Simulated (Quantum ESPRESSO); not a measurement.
# A series of single points on TaS2

System: TaS2 (P-3m1, 3 atoms in the cell).
Method: Kohn-Sham DFT of a periodic cell, LDA, PseudoDojo 0.4.1 SR LDA standard, no spin polarisation (Quantum ESPRESSO 7.5).

The 7 runs differ only in the geometry, by an even scaling of the cell at fixed fractional positions. The structure derives from an entry of the Crystallography Open Database.

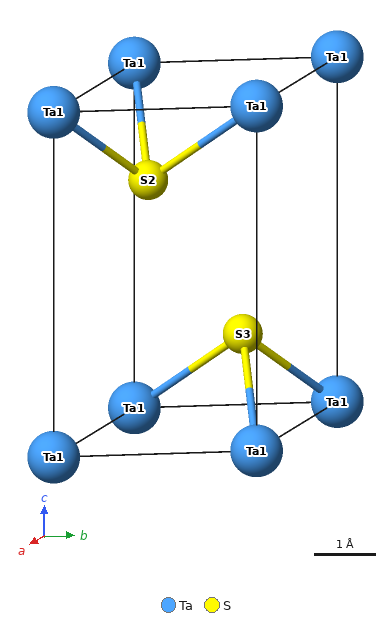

Figure 1. The structure of run 4 (ball-and-stick view of the cell of the calculation, seen slightly off an axis; atoms are numbered from 1 in the order of the input).

## Input of run 4
```
&CONTROL
  calculation = 'scf'
  prefix = 'pwscf'
  outdir = './tmp'
  pseudo_dir = './pseudo'
  tprnfor = .true.
  tstress = .true.
  disk_io = 'low'
/
&SYSTEM
  ibrav = 0
  A = 3.35
  nat = 3
  ntyp = 2
  ecutwfc = 58
  nbnd = 19
  occupations = 'smearing'
  smearing = 'fd'
  degauss = 0.00367493
/
&ELECTRONS
  conv_thr = 6d-10
  electron_maxstep = 120
  mixing_beta = 0.5
/
ATOMIC_SPECIES
Ta   180.9479 Ta.upf
S     32.0600 S.upf
CELL_PARAMETERS alat
   1.0000000000    0.0000000000    0.0000000000
  -0.5000000000    0.8660254038    0.0000000000
   0.0000000000    0.0000000000    1.7492537313
ATOMIC_POSITIONS alat
Ta     0.0000000000    0.0000000000    0.0000000000
S      0.5000000000    0.2886751346    1.3119402985
S      0.0000000000    0.5773502692    0.4373134328
K_POINTS automatic
9 9 5 0 0 0
```

## File pp_density.in of run 4
```
&INPUTPP
  prefix = 'pwscf'
  outdir = './tmp'
  filplot = 'density.dat'
  plot_num = 0
/
&PLOT
  nfile = 1
  filepp(1) = 'density.dat'
  iflag = 3
  output_format = 6
  fileout = 'density.cube'
/
```

## File pp_potential.in of run 4
```
&INPUTPP
  prefix = 'pwscf'
  outdir = './tmp'
  filplot = 'potential.dat'
  plot_num = 11
/
&PLOT
  nfile = 1
  filepp(1) = 'potential.dat'
  iflag = 3
  output_format = 6
  fileout = 'potential.cube'
/
```

## File pp_elf.in of run 4
```
&INPUTPP
  prefix = 'pwscf'
  outdir = './tmp'
  filplot = 'elf.dat'
  plot_num = 8
/
&PLOT
  nfile = 1
  filepp(1) = 'elf.dat'
  iflag = 3
  output_format = 6
  fileout = 'elf.cube'
/
```

## File bands.in of run 4
```
&CONTROL
  calculation = 'bands'
  prefix = 'pwscf'
  outdir = './tmp'
  pseudo_dir = './pseudo'
  disk_io = 'low'
  verbosity = 'high'
/
&SYSTEM
  ibrav = 0
  A = 3.35
  nat = 3
  ntyp = 2
  ecutwfc = 58
  nbnd = 19
  occupations = 'smearing'
  smearing = 'fd'
  degauss = 0.00367493
/
&ELECTRONS
  conv_thr = 1d-08
  electron_maxstep = 120
  mixing_beta = 0.5
  diago_full_acc = .true.
/
ATOMIC_SPECIES
Ta   180.9479 Ta.upf
S     32.0600 S.upf
CELL_PARAMETERS alat
   1.0000000000    0.0000000000    0.0000000000
  -0.5000000000    0.8660254038    0.0000000000
   0.0000000000    0.0000000000    1.7492537313
ATOMIC_POSITIONS alat
Ta     0.0000000000    0.0000000000    0.0000000000
S      0.5000000000    0.2886751346    1.3119402985
S      0.0000000000    0.5773502692    0.4373134328
K_POINTS crystal
60
 0.0000000000  0.0000000000  0.0000000000 1
 0.0625000000  0.0000000000  0.0000000000 1
 0.1250000000  0.0000000000  0.0000000000 1
 0.1875000000  0.0000000000  0.0000000000 1
 0.2500000000  0.0000000000  0.0000000000 1
 0.3125000000  0.0000000000  0.0000000000 1
 0.3750000000  0.0000000000  0.0000000000 1
 0.4375000000  0.0000000000  0.0000000000 1
 0.5000000000  0.0000000000  0.0000000000 1
 0.4583333333  0.0833333333  0.0000000000 1
 0.4166666667  0.1666666667  0.0000000000 1
 0.3750000000  0.2500000000  0.0000000000 1
 0.3333333333  0.3333333333  0.0000000000 1
 0.2962962963  0.2962962963  0.0000000000 1
 0.2592592593  0.2592592593  0.0000000000 1
 0.2222222222  0.2222222222  0.0000000000 1
 0.1851851852  0.1851851852  0.0000000000 1
 0.1481481481  0.1481481481  0.0000000000 1
 0.1111111111  0.1111111111  0.0000000000 1
 0.0740740741  0.0740740741  0.0000000000 1
 0.0370370370  0.0370370370  0.0000000000 1
 0.0000000000  0.0000000000  0.0000000000 1
 0.0000000000  0.0000000000  0.1250000000 1
 0.0000000000  0.0000000000  0.2500000000 1
 0.0000000000  0.0000000000  0.3750000000 1
 0.0000000000  0.0000000000  0.5000000000 1
 0.0625000000  0.0000000000  0.5000000000 1
 0.1250000000  0.0000000000  0.5000000000 1
 0.1875000000  0.0000000000  0.5000000000 1
 0.2500000000  0.0000000000  0.5000000000 1
 0.3125000000  0.0000000000  0.5000000000 1
 0.3750000000  0.0000000000  0.5000000000 1
 0.4375000000  0.0000000000  0.5000000000 1
 0.5000000000  0.0000000000  0.5000000000 1
 0.4666666667  0.0666666667  0.5000000000 1
 0.4333333333  0.1333333333  0.5000000000 1
 0.4000000000  0.2000000000  0.5000000000 1
 0.3666666667  0.2666666667  0.5000000000 1
 0.3333333333  0.3333333333  0.5000000000 1
 0.3030303030  0.3030303030  0.5000000000 1
 0.2727272727  0.2727272727  0.5000000000 1
 0.2424242424  0.2424242424  0.5000000000 1
 0.2121212121  0.2121212121  0.5000000000 1
 0.1818181818  0.1818181818  0.5000000000 1
 0.1515151515  0.1515151515  0.5000000000 1
 0.1212121212  0.1212121212  0.5000000000 1
 0.0909090909  0.0909090909  0.5000000000 1
 0.0606060606  0.0606060606  0.5000000000 1
 0.0303030303  0.0303030303  0.5000000000 1
 0.0000000000  0.0000000000  0.5000000000 1
 0.5000000000  0.0000000000  0.5000000000 1
 0.5000000000  0.0000000000  0.3750000000 1
 0.5000000000  0.0000000000  0.2500000000 1
 0.5000000000  0.0000000000  0.1250000000 1
 0.5000000000  0.0000000000  0.0000000000 1
 0.3333333333  0.3333333333  0.0000000000 1
 0.3333333333  0.3333333333  0.1250000000 1
 0.3333333333  0.3333333333  0.2500000000 1
 0.3333333333  0.3333333333  0.3750000000 1
 0.3333333333  0.3333333333  0.5000000000 1
```

Command:
```bash
OMP_NUM_THREADS=1 pw.x -in pw.in > pw.out
OMP_NUM_THREADS=1 pp.x -in pp_density.in > pp_density.out
OMP_NUM_THREADS=1 pp.x -in pp_potential.in > pp_potential.out
OMP_NUM_THREADS=1 pp.x -in pp_elf.in > pp_elf.out
OMP_NUM_THREADS=1 pw.x -in bands.in > bands.out
```

Lattice vectors (Å) and fractional positions of run 4:
```
   3.350000    0.000000    0.000000
  -1.675000    2.901185    0.000000
   0.000000    0.000000    5.860000
Ta  0.000000  0.000000  0.000000
S   0.666667  0.333333  0.750000
S   0.333333  0.666667  0.250000
```

Run 2 has the same physical settings and fractional positions; its lattice vectors (Å) are:
```
   3.304724    0.000000    0.000000
  -1.652362    2.861975    0.000000
   0.000000    0.000000    5.780801
```

## Results, with one run withheld

```csv
run,volume per atom (Å³),"free energy per atom, from the lowest run given (meV)",pressure (GPa)
1,17.845,39.90,10.88
2,18.225,?,?
3,18.605,5.51,3.85
4,18.984,0.00,0.84
5,19.364,1.27,−1.88
6,19.744,8.65,−4.33
7,20.123,21.54,−6.54
```

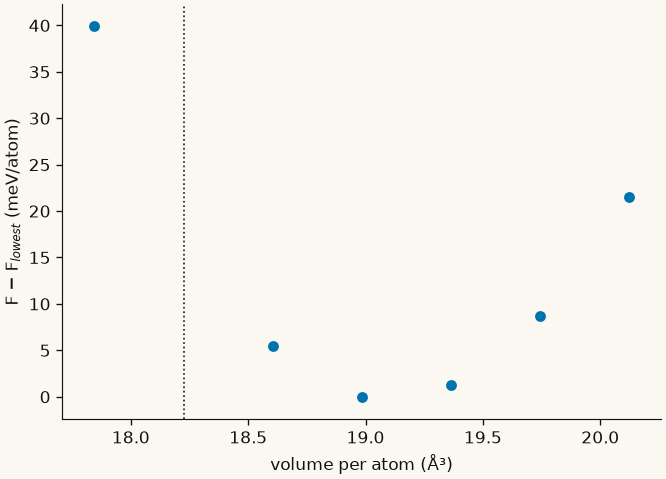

Figure 2. Free energy per atom of the runs given; the dotted line marks run 2.

What should run 2 give?

A cubic polynomial in V^(−2/3) (the Birch–Murnaghan form), fitted to the 6 runs given, misses them by at most 0.01 meV per atom. With x = V^(−2/3) − 0.14002 Å⁻², it reads F = −0.29532 + 119.98 x + 9.5408e+05 x² + 4.4723e+05 x³ (meV per atom). At run 2 it gives 18.54 meV per atom, and the run itself gives 18.54. The slope of the fit gives a pressure −dF/dV of 7.19 GPa there, and the run prints 7.18 GPa. The fit has its minimum at 19.099 Å³ per atom, where V d²F/dV² gives 139 GPa. Cell shape and fractional positions are held, so this is the stiffness under even scaling; the relaxed bulk modulus wasn't computed and can be far lower in a crystal of layers, chains or molecules like this one.

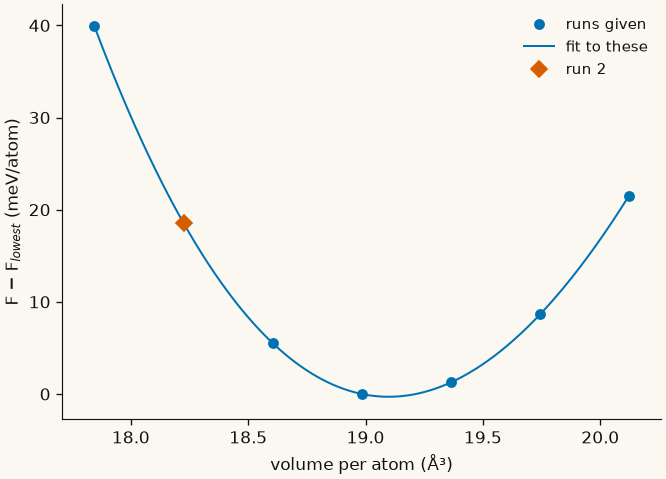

Figure 3. The fit and the withheld run.

## Some lines of the output (run 2)
```
[...]
     number of k points=    50  Fermi-Dirac smearing, width (Ry)=  0.0037
     total energy              =    -174.77623720 Ry
     total energy              =    -174.79126872 Ry
     total energy              =    -174.79565224 Ry
     total energy              =    -174.79842250 Ry
     total energy              =    -174.79847519 Ry
     total energy              =    -174.79848793 Ry
     total energy              =    -174.79848832 Ry
     total energy              =    -174.79848834 Ry
     the Fermi energy is    10.9553 ev
!    total energy              =    -174.79848835 Ry
     The total energy is F=E-TS. E is the sum of the following terms:
     Computing stress (Cartesian axis) and pressure
          total   stress  (Ry/bohr**3)                   (kbar)     P=       71.85
```

Notes: Spin–orbit coupling is left out, which matters for Ta. The cell holds an odd number of electrons but the run has no spin polarisation, so it comes out as a metal.

Wall times with 3 atoms in the input: LDA single point (6 runs), 30 to 33 s each; LDA band structure, 62 s. They ran on one thread of Arm Neoverse V2. This isn't a like-for-like benchmark. The hosts were shared, so the times are rough.
